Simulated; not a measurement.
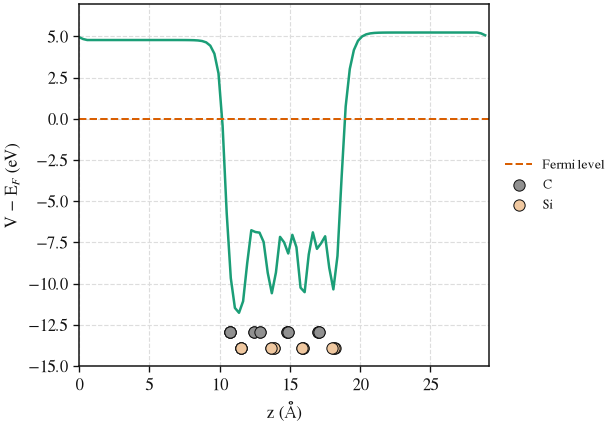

Plane-averaged electrostatic potential energy of an electron across the slab; circles at the bottom mark the heights of the atoms.

Structure: SiC (slab), 32 atoms in the cell; a = 6.19 Å, b = 6.19 Å, c = 29.18 Å, α = 90.00°, β = 90.00°, γ = 90.00°.

DFT PBE, scalar-relativistic, plane waves, PAW, no spin polarisation, 6×6×1 k mesh, 420 eV cutoff, Gaussian smearing of 0.1 eV.

What is the work function?

The work function is 5.23 eV at the right face and 4.78 eV at the left.

How thick are slab and vacuum?

The outermost atoms are 7.5 Å apart, which leaves 21.7 Å of vacuum in a cell 29.2 Å high.

Do the two faces differ, and what does that say about the slab's dipole?

The vacuum level is 0.46 eV higher at the right than at the left, so the slab carries a dipole along its normal; the ramp in the vacuum, at or near the edge of the plot, is the dipole correction that keeps each side flat.

The atoms aren't at rest in this cell (largest force 0.8 eV/Å), so the relaxed material can differ.

The PBE single point behind this (32 atoms in its input) took 52 s of wall time on 4 threads of Intel Xeon 6975P-C (Granite Rapids), with a peak memory of 3.3 GiB. The host was shared, so the time is rough. The program was a development build.
